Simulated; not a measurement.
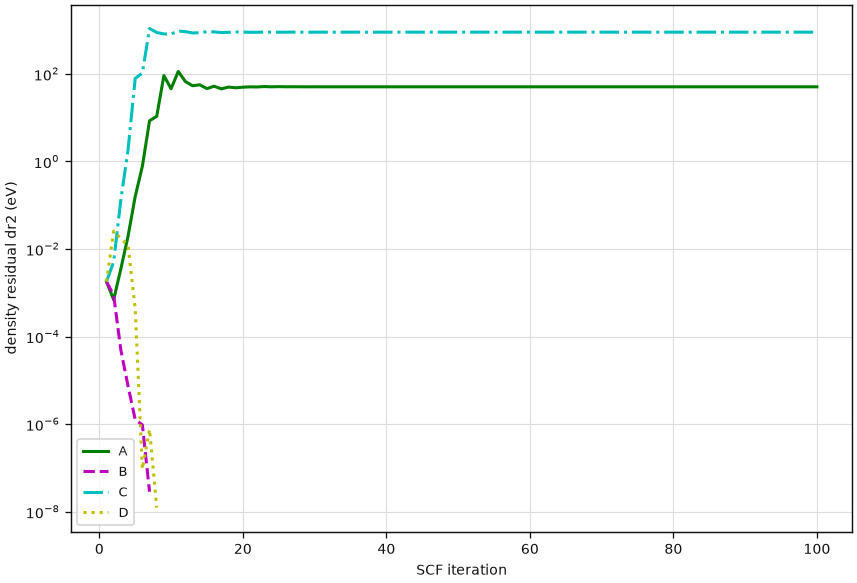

Convergence of one system under several settings.
System: Yb (P6_3/mmc, 2 atoms in the cell).
Method: DFT, PBE, PAW, plane waves, scalar-relativistic; cutoff 420 eV, 12×12×7 k-mesh, Fermi–Dirac smearing of 0.1 eV.
All start from atomic densities corrected by a trained network.

A: linear mixing, beta 0.4, Kerker
B: default SCF settings
C: linear mixing, beta 0.5, no preconditioner
D: Anderson, beta 1.0, history 4, no preconditioner

> How did each run end?

Run B converged in 7 iterations. Run D converged in 8 iterations. Run A stopped unconverged after 100 (the residual grew by about 4 orders of magnitude and ended in a two-step oscillation of the energy, not drawn). Run C stopped unconverged after 100 (the residual grew by about 6 orders of magnitude and ended in a two-step oscillation of the energy, not drawn).

The converged runs agree in energy within 1 meV per atom.

Cost: 4 timed runs behind this (inputs of 2 atoms; 2 unconverged or failed) lasted 3.7 s to 2.1 min of wall time each, on 2 threads of Arm Neoverse V1. The hosts were shared with other jobs. The program was a development build.
